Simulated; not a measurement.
Start from this file.

```
Y Au
1.0
     3.46184    0.00000    0.00000
     0.00000    3.46184    0.00000
     0.00000    0.00000    3.46184
Y Au
1 1
Direct
  0.50000 0.50000 0.50000
  0.00000 0.00000 0.00000
```

### Characterise the structure given above.

The stoichiometry is YAu. The lattice is primitive cubic and the space group Pm-3m (No. 221). This arrangement goes by the name caesium chloride (CsCl, B2) type. Content of the cell: 1 Y, 1 Au (Z = 1). About every Y there are eight Au in a cubic arrangement at 3.00 Å. Au bonds to eight Y in a cubic arrangement at 3.00 Å. The bonds build a three-dimensional framework.

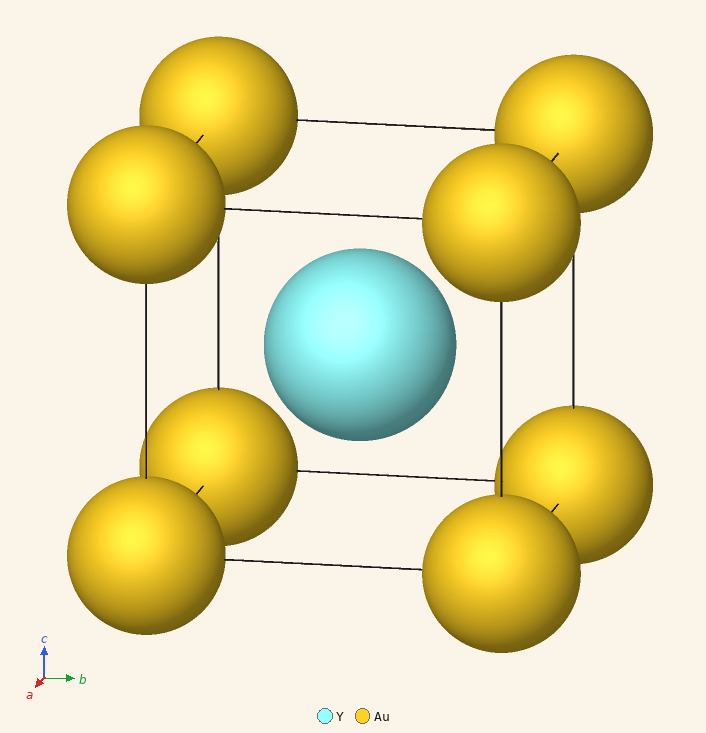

Spheres-only drawing of the structure, looking slightly off an axis. The wireframe shows the conventional unit cell.

The structure was taken from a structure as deposited in the Crystallography Open Database. The cell was then strained or its atoms displaced on purpose. It went into a calculation with the program.

At this level of theory the cell isn't at rest (compressed, at 14 GPa), so its distances can differ from those at equilibrium, the more so the softer the solid.

Cost: the PBE single point behind this (2 atoms in its input) needed 13 s of wall time on one thread (processor not recorded). Launch command: `dft run input.yaml --threads 1 --pin off --max-ram 1331MiB --backend cpu --events-out ev --progress --plain --runs-dir out`. The program was a development build.
